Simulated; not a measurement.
ZrGeTe: several calculations on one system

Part 1: Relaxation

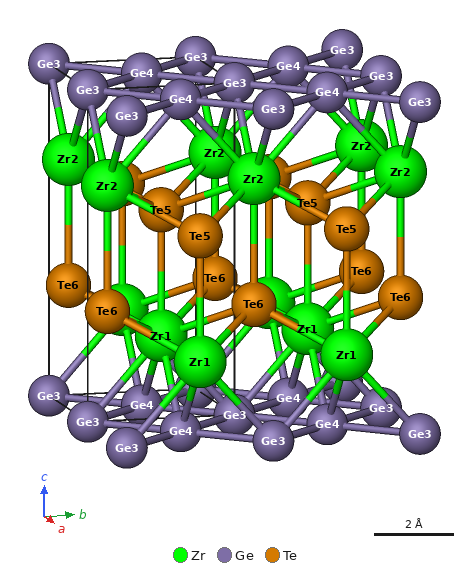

Starting structure of crystalline ZrGeTe (set up in P4/nmm). A ball-and-stick model of the cell of the calculation, repeated 2 × 2 × 1 with one cell outlined, seen slightly off an axis.

Case: the database's cell, atoms relaxed.

Level of theory: DFT PBE, scalar-relativistic, plane waves, PAW.

The input:
```yaml
crystal:
  lattice:
    - [3.866, 0.0, 0.0]
    - [0.0, 3.866, 0.0]
    - [0.0, 0.0, 8.599]
  atoms:
    - { symbol: Zr, position: [0.0, 0.5, 0.249] }
    - { symbol: Zr, position: [0.5, 0.0, 0.751] }
    - { symbol: Ge, position: [0.0, 0.0, 0.0] }
    - { symbol: Ge, position: [0.5, 0.5, 0.0] }
    - { symbol: Te, position: [0.0, 0.5, 0.628] }
    - { symbol: Te, position: [0.5, 0.0, 0.372] }
basis:
  ecutwfc: 420
kpoints:
  mp_grid: { grid: [10, 10, 4] }
hamiltonian:
  xc: pbe
scf:
  occupations: { method: gaussian, width: 0.1 }
output:
  forces: true
  stress: true
  eigenvalues: true
relax:
  adjacent_minimum: "off"
  f_tol: 0.01
  max_steps: 40
```

Run as
```bash
dft run input.yaml --threads 1 --pin off --max-ram 2560MiB --backend cpu --events-out ev --progress --plain --runs-dir out
```

### What does the optimiser find from here?

The largest moves, 0.062 Å, are those of Te5 and Te6. Te6 goes along +c. By element the largest moves are Te 0.062 Å, Zr 0.008 Å. Ge stays in place. The cell doesn't change. Near-neighbour distances that change, for instance: Zr1–Te5 3.259 → 3.204 Å, Zr1–Te6 2.931 → 2.957 Å, Zr1–Ge3 2.885 → 2.879 Å. Bond angles that change, for instance: Zr1–Te6–Zr1 137.7° → 135.2°. The space group stays P4/nmm (No. 129). Over 3 accepted moves (4 points after the start) the energy falls by 5.3 meV per atom. Largest force component: 0.47 eV/Å at the start, 0.00061 eV/Å at the end. The line search rejected the trial step at point 1 of the run, counted from 0.

After the run, drawn alike:

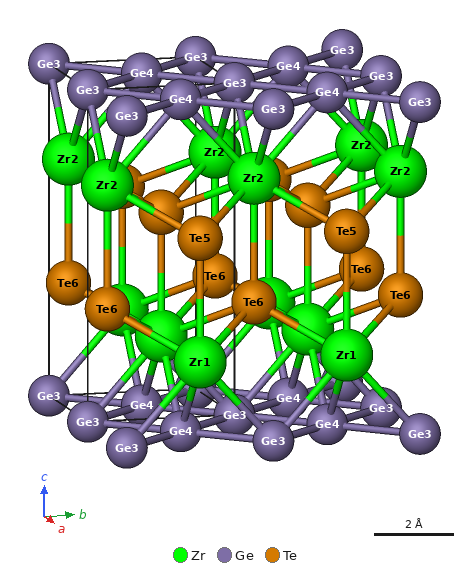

Part 2: Relaxation

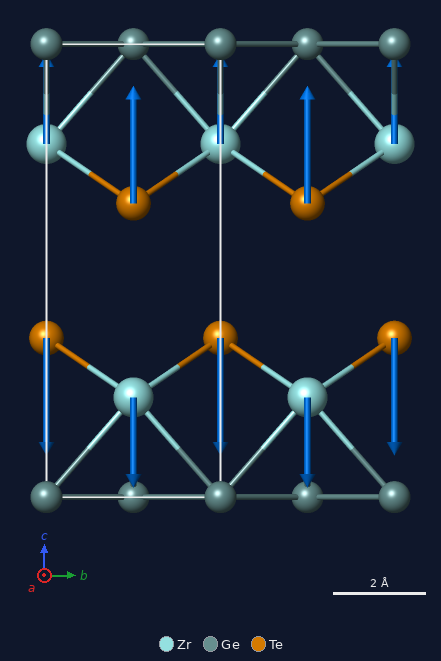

A relaxation of solid ZrGeTe (set up in P4/nmm). The starting structure is drawn; blue arrows show the displacements (the part carried along by the change of the cell is left out), magnified 30 times.

Style: ball-and-stick. Shown: the cell of the calculation, repeated 1 × 2 × 1 with one cell outlined, along the a axis.

Case: volume × 1.06, shape and atoms relaxed.

The calculation used DFT PBE, scalar-relativistic, plane waves, PAW.

The input:
```yaml
crystal:
  lattice:
    - [3.8218189503, 0.0, 0.0]
    - [0.0, 3.8218189503, 0.0]
    - [0.0, 0.0, 9.94987101]
  atoms:
    - { symbol: Zr, position: [0.0, 0.5, 0.2202684284] }
    - { symbol: Zr, position: [0.5, 0.0, 0.7797315716] }
    - { symbol: Ge, position: [0.0, 0.0, 0.0] }
    - { symbol: Ge, position: [0.5, 0.5, 0.0] }
    - { symbol: Te, position: [0.0, 0.5, 0.6486914728] }
    - { symbol: Te, position: [0.5, 0.0, 0.3513085272] }
basis:
  ecutwfc: 420
kpoints:
  mp_grid: { grid: [10, 10, 4] }
hamiltonian:
  xc: pbe
scf:
  occupations: { method: gaussian, width: 0.1 }
output:
  forces: true
  stress: true
  eigenvalues: true
  write_density: true
  write_potential: true
  elf: true
  volumetric_format: npy
relax:
  adjacent_minimum: "off"
  f_tol: 0.01
  max_steps: 30
  cell: { stress_tol: 0.1, fix: [volume] }
```

Command:
```bash
dft run input.yaml --threads 1 --pin off --max-ram 2560MiB --backend cpu --events-out ev --progress --plain --runs-dir out
```

### What happened in the run?

Over 2 accepted moves (4 points after the start) the energy falls by 26.6 meV per cell of the calculation. Largest force component: 0.16 eV/Å at the start, 0.0026 eV/Å at the end. The pressure goes from −2.47 to −0.44 GPa. The line search rejected the trial step at point 1 of the run, counted from 0. At 1 point the geometry stayed and the basis and grid were re-selected for the new cell (energy shift of less than 0.05 meV per cell of the calculation at most each time). The largest moves relative to the cell, 0.086 Å, are those of Te5 and Te6. Te6 goes along −c. Largest moves by element: Te 0.086 Å, Zr 0.066 Å. Ge stays in place. The drawn cell changes at constant volume: a = b 3.822 → 3.781 Å (−1.1 %), c 9.950 → 10.168 Å (+2.2 %). Some distances before and after: Ge3–Ge4 2.702 → 2.673 Å, Zr1–Ge3 2.908 → 2.880 Å, Zr1–Te6 3.001 → 2.978 Å. The space group stays P4/nmm (No. 129). The run took 3.4 min on 1 thread of Arm Neoverse V1, on a shared host, peak memory 0.65 GiB.

Part 3: A change

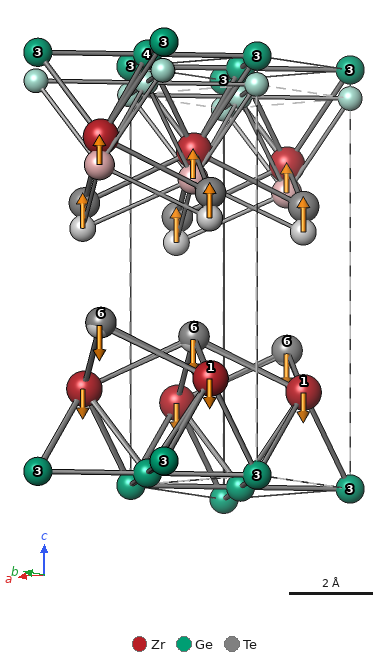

A crystal of ZrGeTe (set up in P4/nmm), drawn pale, and a changed version of it, drawn solid. The orange arrows show how the atoms are displaced (without the part that the change of the cell carries along), magnified 5 times. The picture is a ball-and-stick view of the cell of the calculation, repeated 1 × 2 × 1 with one cell outlined, seen from a free direction.

Method: DFT PBE, scalar-relativistic, plane waves, PAW. Set-up: plane-wave cutoff 420 eV; k-point mesh 10 × 10 × 4; occupations gaussian; smearing width 0.1 eV; no spin polarisation.

> Describe the change and its computed effect.

The volume is changed by +6.0 %. The cell's shape and the atoms are relaxed at that volume. The energy rises by 2.2 meV per atom. The pressure goes from 0.0 to −0.4 GPa. The drawn cell changes as follows: a = b 3.804 → 3.781 Å (−0.6 %), c 9.475 → 10.168 Å (+7.3 %); the volume changes by +6.0 %. The largest moves relative to the cell, 0.18 Å, are those of Te atoms. Largest moves by element: Te 0.18 Å, Zr 0.15 Å. Ge stays in place. Some distances before and after: Ge–Ge 2.690 → 2.673 Å, Te–Zr 2.965 → 2.978 Å. The space group stays P4/nmm (No. 129).
